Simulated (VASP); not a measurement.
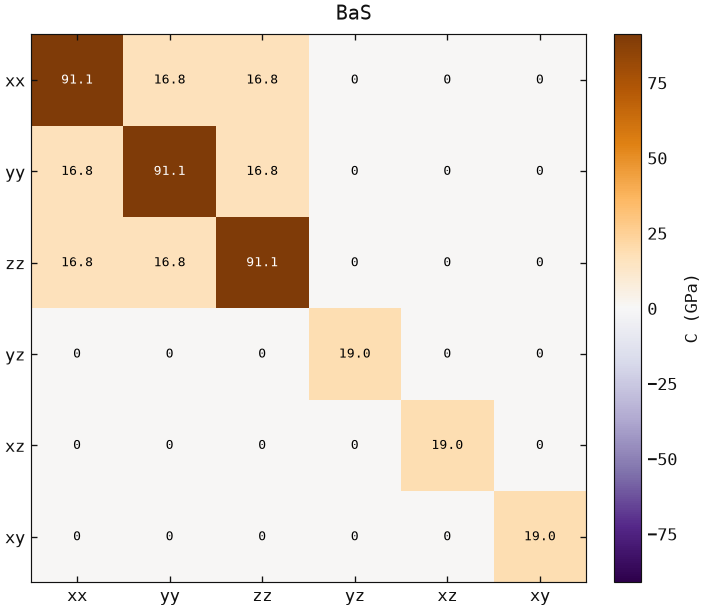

Figure. Stiffness matrix in Voigt order for BaS, space group Fm-3m (No. 225).

The cell shown is the relaxed one, at which the result was read.

All six eigenvalues of the matrix are positive (the least is 19 GPa), so the crystal is mechanically stable. Over all directions E runs from 49 to 86 GPa, a ratio of 1.74. E is 86 GPa along x, y and z alike, and 49 GPa along the body diagonal x + y + z. The Hill averages are K = 42 GPa and G = 25 GPa; K/G = 1.67.

Computed with VASP 6.6.1: plane-wave DFT, no spin polarisation; elastic constants in Voigt order on the axes of the given cell. Level: PBE.

```tsv
setting	value
k mesh	5×5×5
occupations	Fermi–Dirac
smearing width	0.05 eV
potentials	VASP PAW PBE potentials, recommended
wave cutoff	600 eV
read at	relaxed cell
```

The given structure:
```xyz
2
Lattice="0.0000 3.2285 3.2285 3.2285 0.0000 3.2285 3.2285 3.2285 0.0000" Properties=species:S:1:pos:R:3 pbc="T T T"
Ba    0.0000    0.0000    0.0000
S     3.2285    3.2285    3.2285
```

Run time: the PBE elastic-constant run behind this (2 atoms in its input) needed 3.1 min of wall time on one MPI rank of Intel Xeon 6975P-C (Granite Rapids). The command was `mpirun -np 1 vasp_std > vasp.out`. The host was shared with other jobs.
